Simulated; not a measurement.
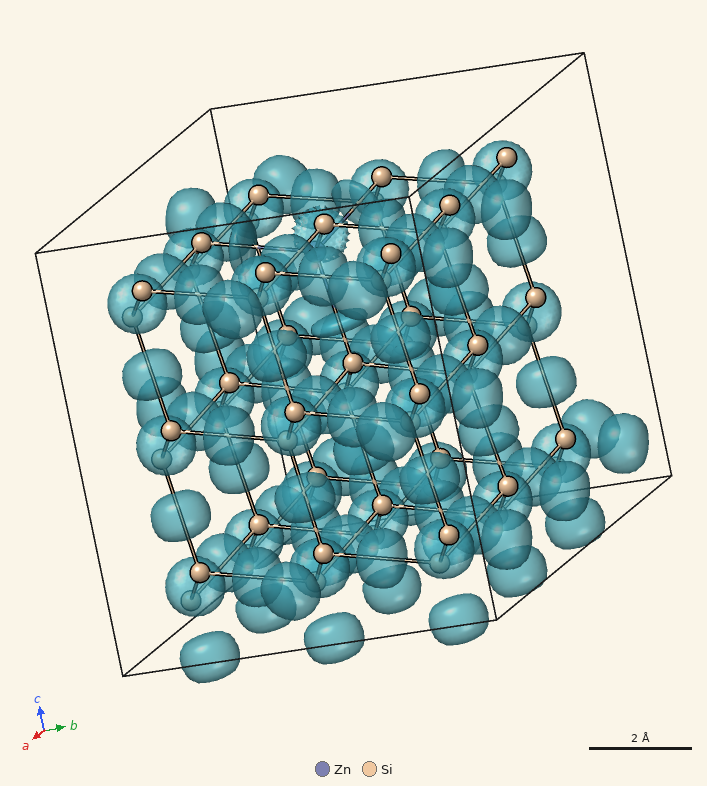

Figure 1: ZnSi₅₃ (cell charge −2, with a compensating background) (cell with a defect). Isosurface of the ELF at 0.85 (cyan), seen slightly off an axis. Only the valence region is drawn (cores and ρ < 0.01 e/Å³ removed). Sticks mark near contacts.

The calculation used DFT PBE, scalar-relativistic, plane waves, PAW.

Core electrons are frozen (PAW), and the valence fields are smoothed inside the atomic spheres.

What do the ELF domains correspond to?

At this value the surface marks out 104 regions between bonded Si–Si atoms (shared pairs) and four lobes of the valence shell of Si pointing towards Zn (polar bonds), counted in one cell of 54 atoms. Regions shared between cells count once.

Values along the shortest contacts:
Zn–Si (2.33 Å): the ELF peaks at about 0.90 in the valence shell of Si, 0.8 Å from its nucleus, and is about 0.70 at the midpoint. Si–Si (2.35 Å): the ELF peaks at about 0.95 between the atoms; localised, covalent bonding.

Timing: the PBE relaxation behind this (54 atoms in its input) took 80 s of wall time on 8 threads of Arm Neoverse V1, with a peak memory of 7.6 GiB. Command: `dft run input.yaml --threads 8 --pin off --max-ram 22528MiB --backend cpu --events-out ev --progress --plain --runs-dir out`. The host was shared, and the program was a development build.
